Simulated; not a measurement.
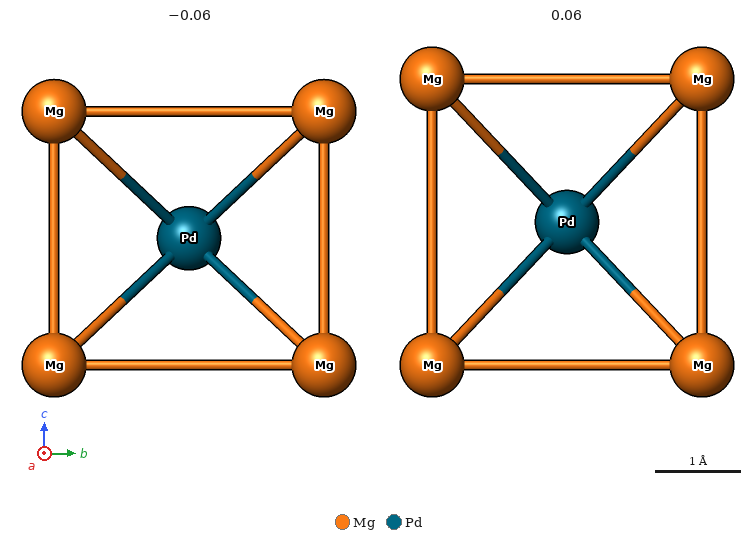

Solid MgPd (set up in Pm-3m), under strain along c alone (the other axes held, atoms fixed by symmetry), with energies (extrapolated to zero smearing) counted from the relaxed crystal, which is the row at zero. The picture shows the first and the last member. A ball-and-stick model of the cell of the calculation, seen along the a axis.

Computed with an electronic-structure code: DFT PBE, scalar-relativistic, plane waves, PAW. Settings: plane-wave cutoff 420 eV; k-point mesh 14 × 14 × 14; occupations gaussian; smearing width 0.1 eV; no spin polarisation.

```csv
strain,energy (meV/atom),a (Å),c (Å)
−0.06,20.35,3.186,2.995
−0.04,?,?,?
−0.02,2.24,3.186,3.122
0.0,0.00,3.186,3.186
0.02,1.70,3.186,3.250
0.04,6.67,3.186,3.314
0.06,14.86,3.186,3.377
```

**One row is withheld. What does the calculation give there?**

A parabola through three neighbouring rows (−0.06, −0.02, 0.0) gives, with Lagrange weights, (0.3333)(20.35) + (1.0000)(2.24) + (−0.3333)(0.00) = 9.02 meV/atom. The calculation gives 9.04 meV/atom (a = 3.186 Å, c = 3.059 Å). The estimate is 0.02 meV/atom too low. From the first member to the last: Pd–Pd 2.995 → 3.377 Å, Mg–Mg 2.995 → 3.377 Å, Mg–Pd 2.705 → 2.816 Å.

The whole series:

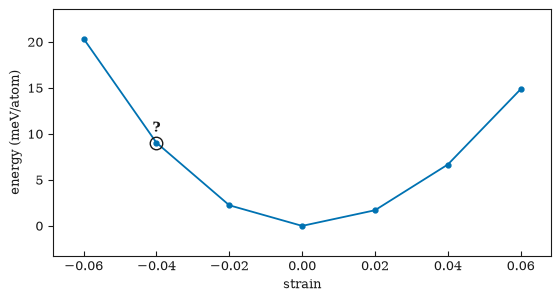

Run times: 7 of the runs behind this (PBE single point; inputs of 2 atoms) took 3.7 to 8.4 s of wall time each (median 8.1 s), on one thread (processor not recorded). The program was a development build.
